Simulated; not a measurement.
Run report: AlCr2, single-point calculation

The run: single-point calculation of AlCr2 (I4/mmm, 3 atoms in the cell). Method and program: DFT, PBE, PAW with the program's default frozen-core files, scalar-relativistic, spin-polarised.

The structure derives from a Materials Project entry. It belongs to a series of runs on one base structure; here: field of 200 T on the spins, PAW files. Figures and captions count atoms from 1; the log counts them from 0 in places.

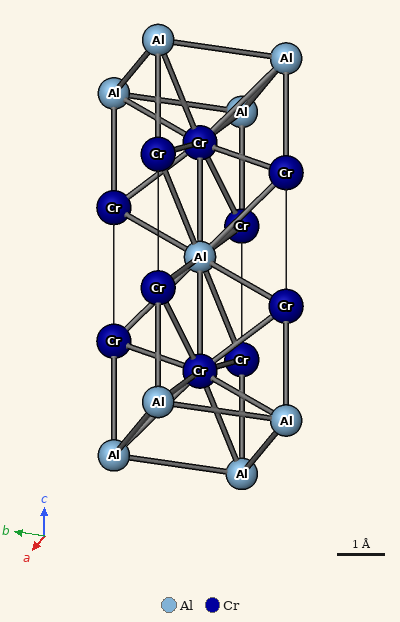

Fig. 1: The input geometry (ball-and-stick view of the cell 2 times as large as that of the calculation, set on its symmetry axes, seen at an oblique angle). An atom can appear more than once, as a periodic image.

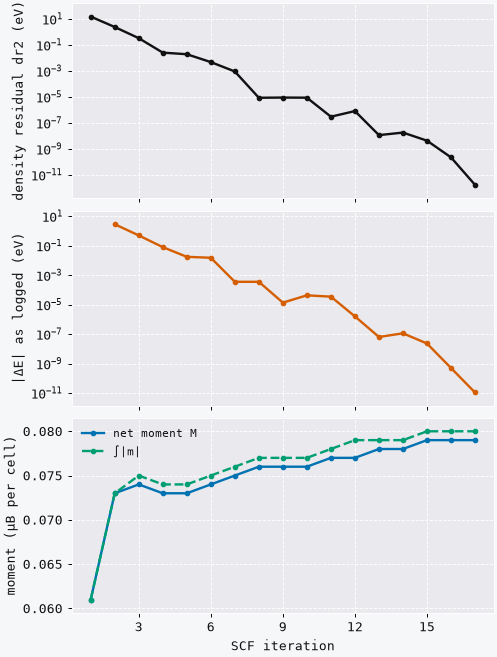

Fig. 2: Convergence of the self-consistent field: density residual dr2, size of the energy change and magnetic moment against the SCF iteration. The residual comes down, with one marked jump up, by a factor of about 2.5, at step 12. The net moment stays at 0.1 μB per cell.

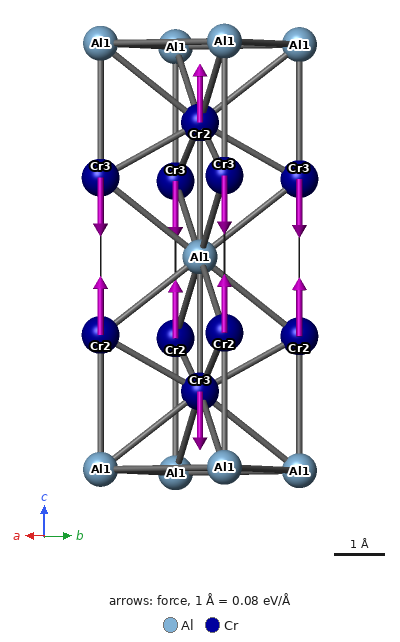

Fig. 3: Forces on the atoms as pink arrows (ball-and-stick view of the cell 2 times as large as that of the calculation, set on its symmetry axes, seen at an oblique angle; atoms are numbered from 1 in the order of the input). The largest act on Cr2, Cr3 (0.10 eV/Å). The geometry is not a stationary point of this energy.

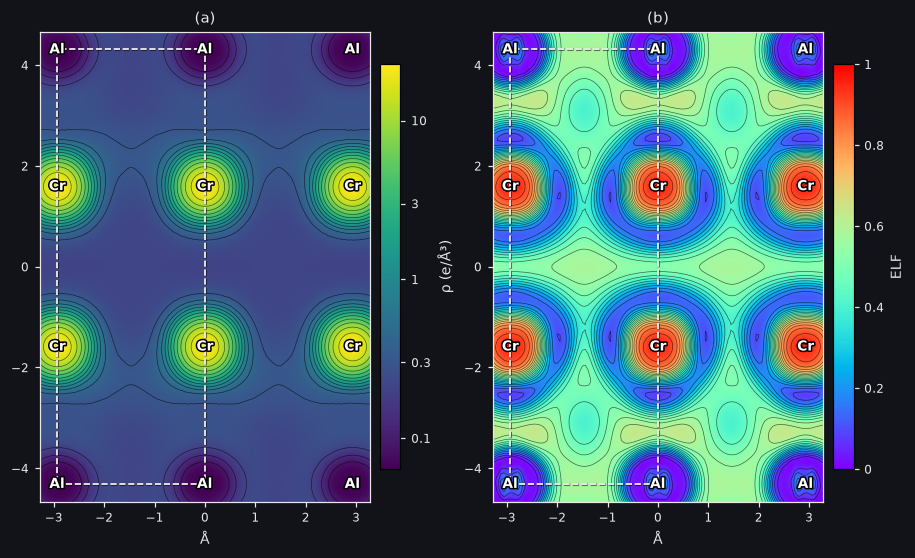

Fig. 4: (a) valence electron density; (b) electron localisation function on the (100) plane of the conventional cell. The section cuts through Al and Cr sites. Al–Al (2.93 Å): ρ is about 0.22 e/Å³ halfway; the ELF is about 0.60 at the midpoint, which marks metallic bonding. Al–Cr (2.72 Å): ρ at the midpoint is about 0.27 e/Å³; the ELF is about 0.40 at the midpoint, which marks nearly free electrons, as in a simple metal. Away from the nuclei the density in this plane falls to 0.21 e/Å³ at its lowest. The strong features right at Cr lie inside the PAW spheres (semicore, d or f shells) and say nothing about bonding. The fields are those of the smooth PAW valence density.

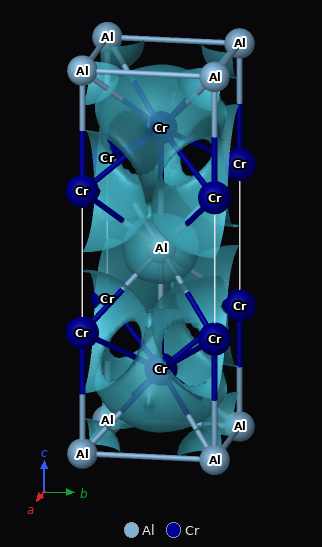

Fig. 5: Isosurface of the ELF at 0.4 (cyan), seen slightly off an axis. Only the valence region is drawn (cores and ρ < 0.01 e/Å³ removed). Sticks mark near contacts. The outline is the cell set on symmetry axes. Values along the shortest contacts: Cr–Cr (2.36 Å): the ELF is about 0.30 at the midpoint (no localised pair between them).

The input that produced these results follows, with the program's output.

**Input**
```yaml
crystal:
  lattice:
    - [-1.465389668, 1.465389668, 4.3128422586]
    - [1.465389668, -1.465389668, 4.3128422586]
    - [1.465389668, 1.465389668, -4.3128422586]
  atoms:
    - { symbol: Al, position: [0.0, 0.0, 0.0] }
    - { symbol: Cr, position: [0.31549273, 0.31549273, 0.0], spin: 0.05 }
    - { symbol: Cr, position: [0.68450727, 0.68450727, 0.0], spin: 0.05 }
magnetization:
  spin_polarized: true
  magnetic_field: 200
kpoints:
  mp_grid: { grid: [12, 12, 12] }
scf:
  occupations: { method: fermi_dirac, width: 0.08 }
  convergence: { dr2_threshold: 1.0e-10 }
  lower_state_search: "off"
hamiltonian:
  xc: pbe
  pseudopotentials: { kind: paw }
output:
  forces: true
  stress: true
  eigenvalues: true
  write_density: true
  write_potential: true
  elf: true
  volumetric_format: npy
```

Run as:
```bash
dft run input.yaml --threads 2 --pin off --max-ram 6144MiB --backend cpu --events-out ev --progress --plain --runs-dir out
```

**Output**
```
Engine: dft, x86_64-unknown-linux-gnu
Pseudopotentials: kind: paw
Pseudopotential: Al, paw, valence charge 3, recommended cutoff 420 eV (normal), Al.paw
Pseudopotential: Cr, paw, valence charge 14, recommended cutoff 420 eV (normal), Cr.paw
Functional definition: PBE
  parameter kappa = 0.804
  parameter beta = 0.06672455060314922
  exchange = pbe_x(kappa = kappa, mu = beta*pi^2/3)
  correlation = pbe_c(beta = beta)
Crystal: 3 atoms, lattice volume = 37.045 Å³
Basis set: ecut = 420 eV, 699 PW (Γ), exchange–correlation on 64×64×64 points (8 copies of the dense FFT grid, shifted against one another)
Bands: 20, of which v1, the nominal top of the filled ones, is band 16 counted from 1 (15 counted from 0)
Symmetry: 16 space group operations
Space group: I4/mmm (ITA 139), of the structure as read, at distance tolerance 3.3e-5 Å
Magnetic group: BNS 139.531 (UNI 1191), of the structure as read, at distance tolerance 3.3e-5 Å
k-points: 163 of 1728
Non-local potential: Al, projectors of the file, l = 0: 2, l = 1: 2, l = 2: 1
Non-local potential: Cr, projectors of the file, l = 0: 3, l = 1: 2, l = 2: 3, l = 3: 1
PAW form: soft (Blöchl's): semilocal exchange-correlation on the pseudo side does not see the compensation charge
PAW one-centre angular grid: Al, 110 points (default); XC on 64 Gauss nodes
PAW one-centre angular grid: Cr, 590 points (default); XC on 64 Gauss nodes
Initial density: superposition of atomic densities (chi_scale 0.1, normalization cell)
Starting moments: Σ|m| = 0.1 μB on 2 of 3 sites
Magnetic field: 200 T along the axis of the moments, on the spin alone (11.5768 meV per μB along it)
Initial wavefunctions: pseudopotential atomic-orbital guess
Functional: x = pbe(κ = 0.804, μ = 0.2195149727645171), c = pbe(β = 0.06672455060314922)
SCF iter   1: F=—  HF=-7296.808556 eV  |F-HF|=—  |Δ(HF+E_count)|=         —  Δρ=1.06e-1 (↑1.06e-1 ↓1.03e-1)  dr2=1.51e1  dr2_m=1.32e-3  M=0.061 μB ∫|m|=0.061 μB  β_m=0.30  ethr=3.10e-3  ⟨swp⟩=3.8  Hψ=25012  notcnv=0
preconditioner: auto → Kerker (q_TF=auto, 2.648 Å⁻¹)  [metal: Δε(μ)=0.008 eV  Ē_g=5.267 eV  σ=0.080 eV  W_gap=0.02  n_scr=10 (ndim 8)  ℏωp=23.6 eV  f_vac=0.000  D(μ)=2.11/eV (n_scr^D=24)]
spin=Collinear: Kerker preconditioning applied to the charge; magnetization (m = ρ↑ − ρ↓) channel mixes plain (no charge-response kernel on spin).
SCF iter   2: F=—  HF=-7293.973367 eV  |F-HF|=—  |Δ(HF+E_count)|=    2.84e0  Δρ=4.25e-2 (↑4.25e-2 ↓4.13e-2)  dr2=2.38e0  dr2_m=2.82e-4  M=0.073 μB ∫|m|=0.073 μB  β_m=0.30  ethr=3.10e-3  ⟨swp⟩=2.4  Hψ=15365  notcnv=0
SCF iter   3: F=—  HF=-7293.478059 eV  |F-HF|=—  |Δ(HF+E_count)|=   4.95e-1  Δρ=1.70e-2 (↑1.68e-2 ↓1.70e-2)  dr2=3.30e-1  dr2_m=1.03e-4  M=0.074 μB ∫|m|=0.075 μB  β_m=0.30  ethr=3.10e-3  ⟨swp⟩=2.2  Hψ=12339  notcnv=0
SCF iter   4: F=—  HF=-7293.398449 eV  |F-HF|=—  |Δ(HF+E_count)|=   7.96e-2  Δρ=5.36e-3 (↑5.36e-3 ↓4.70e-3)  dr2=2.54e-2  dr2_m=6.95e-5  M=0.073 μB ∫|m|=0.074 μB  β_m=0.30  ethr=1.07e-3  ⟨swp⟩=2.1  Hψ=12645  notcnv=0
SCF iter   5: F=—  HF=-7293.380942 eV  |F-HF|=—  |Δ(HF+E_count)|=   1.75e-2  Δρ=3.06e-3 (↑2.88e-3 ↓3.06e-3)  dr2=1.92e-2  dr2_m=3.37e-5  M=0.073 μB ∫|m|=0.074 μB  β_m=1.00  ethr=8.19e-5  ⟨swp⟩=2.1  Hψ=12831  notcnv=0
SCF iter   6: F=—  HF=-7293.365878 eV  |F-HF|=—  |Δ(HF+E_count)|=   1.51e-2  Δρ=1.95e-3 (↑1.90e-3 ↓1.95e-3)  dr2=4.76e-3  dr2_m=1.59e-6  M=0.074 μB ∫|m|=0.075 μB  β_m=1.00  ethr=6.18e-5  ⟨swp⟩=2.3  Hψ=11808  notcnv=0
SCF iter   7: F=—  HF=-7293.366232 eV  |F-HF|=—  |Δ(HF+E_count)|=   3.54e-4  Δρ=8.35e-4 (↑7.90e-4 ↓8.35e-4)  dr2=9.03e-4  dr2_m=5.16e-7  M=0.075 μB ∫|m|=0.076 μB  β_m=1.00  ethr=1.54e-5  ⟨swp⟩=2.0  Hψ=8300  notcnv=0
SCF iter   8: F=—  HF=-7293.366584 eV  |F-HF|=—  |Δ(HF+E_count)|=   3.53e-4  Δρ=1.06e-4 (↑1.06e-4 ↓1.05e-4)  dr2=8.55e-6  dr2_m=1.60e-7  M=0.076 μB ∫|m|=0.077 μB  β_m=1.00  ethr=2.91e-6  ⟨swp⟩=2.0  Hψ=11560  notcnv=0
SCF iter   9: F=—  HF=-7293.366571 eV  |F-HF|=—  |Δ(HF+E_count)|=   1.36e-5  Δρ=1.17e-4 (↑1.17e-4 ↓1.03e-4)  dr2=8.87e-6  dr2_m=8.51e-8  M=0.076 μB ∫|m|=0.077 μB  β_m=0.30  ethr=2.76e-8  ⟨swp⟩=2.2  Hψ=9796  notcnv=0
Mixer restart at iter 9: flushing history
spin-set hold released at iteration 9 (site moments contracting): the magnetisation degrees of freedom join the quasi-Newton model from the next iteration; the mixer history was flushed
SCF iter  10: F=—  HF=-7293.366613 eV  |F-HF|=—  |Δ(HF+E_count)|=   4.26e-5  Δρ=1.08e-4 (↑1.08e-4 ↓8.87e-5)  dr2=8.66e-6  dr2_m=1.30e-7  M=0.076 μB ∫|m|=0.077 μB  β_m=0.65  ethr=2.76e-8  ⟨swp⟩=2.0  Hψ=11614  notcnv=0
SCF iter  11: F=—  HF=-7293.366648 eV  |F-HF|=—  |Δ(HF+E_count)|=   3.47e-5  Δρ=3.92e-5 (↑2.09e-5 ↓3.92e-5)  dr2=2.98e-7  dr2_m=2.06e-7  M=0.077 μB ∫|m|=0.078 μB  β_m=0.68  ethr=2.76e-8  ⟨swp⟩=2.0  Hψ=11841  notcnv=0
SCF iter  12: F=—  HF=-7293.366650 eV  |F-HF|=—  |Δ(HF+E_count)|=   1.59e-6  Δρ=4.25e-5 (↑4.25e-5 ↓1.49e-5)  dr2=8.09e-7  dr2_m=1.45e-7  M=0.077 μB ∫|m|=0.079 μB  β_m=0.69  ethr=9.61e-10  ⟨swp⟩=2.1  Hψ=11375  notcnv=0
SCF iter  13: F=—  HF=-7293.366650 eV  |F-HF|=—  |Δ(HF+E_count)|=   6.37e-8  Δρ=1.81e-5 (↑1.81e-5 ↓1.59e-5)  dr2=1.14e-8  dr2_m=9.60e-8  M=0.078 μB ∫|m|=0.079 μB  β_m=0.84  ethr=9.61e-10  ⟨swp⟩=3.0  Hψ=12760  notcnv=0
SCF iter  14: F=—  HF=-7293.366650 eV  |F-HF|=—  |Δ(HF+E_count)|=   1.13e-7  Δρ=1.19e-5 (↑1.19e-5 ↓6.21e-6)  dr2=1.79e-8  dr2_m=2.54e-8  M=0.078 μB ∫|m|=0.079 μB  β_m=0.92  ethr=3.68e-11  ⟨swp⟩=2.1  Hψ=11852  notcnv=0
SCF iter  15: F=—  HF=-7293.366650 eV  |F-HF|=—  |Δ(HF+E_count)|=   2.30e-8  Δρ=3.29e-6 (↑3.29e-6 ↓9.12e-7)  dr2=4.27e-9  dr2_m=9.86e-10  M=0.079 μB ∫|m|=0.080 μB  β_m=0.96  ethr=3.68e-11  ⟨swp⟩=2.0  Hψ=11803  notcnv=0
SCF iter  16: F=—  HF=-7293.366650 eV  |F-HF|=—  |Δ(HF+E_count)|=  5.02e-10  Δρ=5.00e-7 (↑5.00e-7 ↓4.49e-7)  dr2=2.21e-10  dr2_m=3.06e-11  M=0.079 μB ∫|m|=0.080 μB  β_m=0.98  ethr=1.38e-11  ⟨swp⟩=1.7  Hψ=7967  notcnv=0
SCF iter  17: F=-7293.366650 eV  HF=-7293.366650 eV  |F-HF|=1.82e-12  |Δ(HF+E_count)|=  1.09e-11  Δρ=5.11e-8 (↑5.11e-8 ↓3.85e-8)  dr2=1.70e-12  dr2_m=2.01e-13  M=0.079 μB ∫|m|=0.080 μB  ethr=1.00e-12  ⟨swp⟩=5.0  Hψ=25415  notcnv=0
the search or the solves at the SCF's close seem to have found levels that the self-consistency loop had missed (the run counts 1). By its estimate they hold under 1e-12 electrons; where the run keeps them, the occupations were computed again with them
SCF 1 converged in 17 iterations: F = -7293.366650 eV  dr2 = 1.70e-12
  greatest PAW one-centre occupation: 1.000 electrons in one spin orbital (limit 2), on the Cr atom at site 2 (counted from 0), in its partial waves of l = 0
SCF converged after 17 iterations
Magnetization: 0.0787 μB (15.5393 up, 15.4607 down)
Absolute magnetization: 0.0799 μB (∫|ρ↑−ρ↓|, with the PAW one-centre terms)
Spin contamination: 0.0001 ħ² per cell (⟨S²⟩ above its minimum at these occupations)
Per-site moments (μB) at R_I (Å): [(-0.00015820856701629767, 1.0778500120156493), (0.03465080738544529, 0.9736459807331715), (0.03465080738544536, 0.9736459807331715)]
Free energy (F): -7293.366650 eV
Harris-Foulkes:  -7293.366650 eV  (|F-HF|=1.82e-12)
Internal energy: -7293.313481 eV  (E = F + TS)
E sigma→0 (E₀):  -7293.340065 eV
Entropy (-TS):   -0.053169 eV (-17.723 meV/atom)
Fermi energy:    15.440118 eV
--- Per-component energies (eV) ---
  E_band       = -358.703719
  E_kinetic    = 715.059834
  E_local      = -3421.231653  (includes V_loc(G=0)·N_el)
  E_nonlocal   = 169.815685
  E_hartree    = 1526.109046
  E_xc         = -321.352305
  E_vxc        = -388.323501  (∫ρ·V_xc dr)
  E_paw        = -2859.583030  (= ΣΔE_a)
  E_vpaw       = -486.241939  (= ΣTr[D̂ρ^β])
  E_aug_tail   = 0.000716  (compensation charges beyond the density's cutoff)
  E_zeeman     = -0.000911  (= −μ_B·B·M)
  E_ewald      = -3102.130862
  E_smearing   = -0.053169  (= −TS)
  E_closure    = 0.000000  (closes the sum)
  Σ components = -7293.366650   (vs F -7293.366650, Δ=0.00e0)
--- Forces (eV/Å), atoms counted from 1 ---
  atom   1  Al    -0.00000000     0.00000000    -0.00000000
  atom   2  Cr     0.00000000     0.00000000     0.09583739
  atom   3  Cr     0.00000000     0.00000000    -0.09583739
  max |Σ_I F_I| component: 5.55e-17 eV/Å
--- Stress (GPa, compression-positive) ---
        4.423638       0.000000       0.000000
        0.000000       4.423638       0.000000
        0.000000       0.000000       3.261383
  P = ⅓ Tr σ = 4.0362 GPa (40.362 kbar)
--- Band table (eV; the first three rows and the last of 326) ---
  k-point 0 ↑: bands = ["-56.0431", "-55.7545", "-27.4999", "-27.4999", "-27.4232", "-27.1512", "-26.9348", "-26.9348", "5.8590", "11.4271", "12.0804", "13.1454", "14.7334", "15.3586", "15.3586", "15.5812", "15.5812", "15.7100", "17.7030", "17.8428"]
  k-point 1 ↑: bands = ["-56.0321", "-55.7627", "-27.5151", "-27.4969", "-27.4385", "-27.1231", "-26.9634", "-26.9352", "6.1135", "11.5300", "12.2078", "13.1716", "14.3986", "14.7898", "15.2997", "15.3390", "15.9562", "16.3952", "17.6448", "17.9744"]
  k-point 2 ↑: bands = ["-56.0018", "-55.7848", "-27.5564", "-27.4837", "-27.4766", "-27.0584", "-27.0376", "-26.9361", "6.8479", "11.8537", "12.5765", "13.1436", "13.9532", "14.1362", "14.9441", "15.2935", "16.3053", "16.9171", "17.3687", "18.6924"]
  k-point 162 ↓: bands = ["-55.9803", "-55.6954", "-27.4472", "-27.4472", "-27.3239", "-27.1096", "-26.8777", "-26.8777", "7.2674", "9.0354", "11.9218", "12.8688", "14.8111", "15.1113", "15.1113", "16.2139", "16.3157", "16.3157", "16.6791", "17.8253"]
```

**File rho_z.tsv**
```
# z_ang	rho[e/angstrom^3]	rho_spin[e/angstrom^3]
# format = dft-planar-average/11
# lattice	-1.465389668	1.465389668	4.312842259
# lattice	1.465389668	-1.465389668	4.312842259
# lattice	1.465389668	1.465389668	-4.312842259
# sites	3
# site	13	0.000000000	0.000000000	0.000000000
# site	24	0.000000000	0.000000000	2.721340756
# site	24	0.000000000	0.000000000	5.904343761
0.000000	1.790415e0	4.629646e-3
0.149528	1.756883e0	4.574419e-3
0.299057	1.660715e0	4.407502e-3
0.448585	1.514235e0	4.128436e-3
0.598113	1.335037e0	3.744396e-3
0.747642	1.142445e0	3.274983e-3
0.897170	9.540685e-1	2.752142e-3
1.046699	7.833603e-1	2.216527e-3
1.196227	6.386124e-1	1.712192e-3
1.345755	5.232126e-1	1.279175e-3
1.495284	4.366184e-1	9.436067e-4
1.644812	3.755487e-1	7.092441e-4
1.794340	3.351645e-1	5.575952e-4
1.943869	3.101876e-1	4.596651e-4
2.093397	2.958764e-1	3.926589e-4
2.242926	2.886850e-1	3.493690e-4
2.392454	2.865150e-1	3.338076e-4
2.541982	2.886850e-1	3.493690e-4
2.691511	2.958764e-1	3.926589e-4
2.841039	3.101876e-1	4.596651e-4
2.990567	3.351645e-1	5.575952e-4
3.140096	3.755487e-1	7.092441e-4
3.289624	4.366184e-1	9.436067e-4
3.439152	5.232126e-1	1.279175e-3
3.588681	6.386124e-1	1.712192e-3
3.738209	7.833603e-1	2.216527e-3
3.887738	9.540685e-1	2.752142e-3
4.037266	1.142445e0	3.274983e-3
4.186794	1.335037e0	3.744396e-3
4.336323	1.514235e0	4.128436e-3
4.485851	1.660715e0	4.407502e-3
4.635379	1.756883e0	4.574419e-3
```

**File v_z.tsv**
```
# z_ang	v_es[eV]	v_tot_up[eV]	v_tot_dn[eV]
# format = dft-planar-average/11
# xc	pbe
# density_cutoff_ev	1680
# datasets	Al=:simpson_from_first_knot:soft	Cr=:simpson_from_first_knot:soft
# lattice	-1.465389668	1.465389668	4.312842259
# lattice	1.465389668	-1.465389668	4.312842259
# lattice	1.465389668	1.465389668	-4.312842259
# sites	3
# site	13	0.000000000	0.000000000	0.000000000
# site	24	0.000000000	0.000000000	2.721340756
# site	24	0.000000000	0.000000000	5.904343761
0.000000	2.053183e0	-1.215933e1	-1.215014e1
0.149528	2.116286e0	-1.205286e1	-1.204335e1
0.299057	2.307214e0	-1.173391e1	-1.172354e1
0.448585	2.630801e0	-1.120345e1	-1.119186e1
0.598113	3.094668e0	-1.046247e1	-1.044951e1
0.747642	3.707602e0	-9.513406e0	-9.499200e0
0.897170	4.476179e0	-8.364693e0	-8.349615e0
1.046699	5.399887e0	-7.037201e0	-7.021855e0
1.196227	6.465811e0	-5.569456e0	-5.554584e0
1.345755	7.644388e0	-4.018563e0	-4.004901e0
1.495284	8.887420e0	-2.456152e0	-2.444304e0
1.644812	1.012898e1	-9.616079e-1	-9.519932e-1
1.794340	1.128958e1	3.843736e-1	3.915187e-1
1.943869	1.228447e1	1.505460e0	1.510104e0
2.093397	1.303700e1	2.337288e0	2.339695e0
2.242926	1.349677e1	2.840261e0	2.841083e0
2.392454	1.364971e1	3.006899e0	3.007144e0
2.541982	1.349677e1	2.840261e0	2.841083e0
2.691511	1.303700e1	2.337288e0	2.339695e0
2.841039	1.228447e1	1.505460e0	1.510104e0
2.990567	1.128958e1	3.843736e-1	3.915187e-1
3.140096	1.012898e1	-9.616079e-1	-9.519932e-1
3.289624	8.887420e0	-2.456152e0	-2.444304e0
3.439152	7.644388e0	-4.018563e0	-4.004901e0
3.588681	6.465811e0	-5.569456e0	-5.554584e0
3.738209	5.399887e0	-7.037201e0	-7.021855e0
3.887738	4.476179e0	-8.364693e0	-8.349615e0
4.037266	3.707602e0	-9.513406e0	-9.499200e0
4.186794	3.094668e0	-1.046247e1	-1.044951e1
4.336323	2.630801e0	-1.120345e1	-1.119186e1
4.485851	2.307214e0	-1.173391e1	-1.172354e1
4.635379	2.116286e0	-1.205286e1	-1.204335e1
```

**Summary**

| quantity | value |
| --- | --- |
| outcome | converged |
| space group (tolerance 0.01 Å) | I4/mmm (139) |
| electrons treated | 31 |
| free energy | −7293.3666 eV |
| Fermi energy | 15.440 eV |
| net moment of the cell | 0.08 μB |
| integrated absolute moment | 0.08 μB |
| pressure | 4.04 GPa |
| largest force (length of the vector) | 0.096 eV/Å |
| hardware | 2 threads of AMD EPYC (Zen 3), 32 GiB of memory available, shared host |
| wall time | 22 s (CPU time 42 s) |
| peak memory | 0.51 GiB |
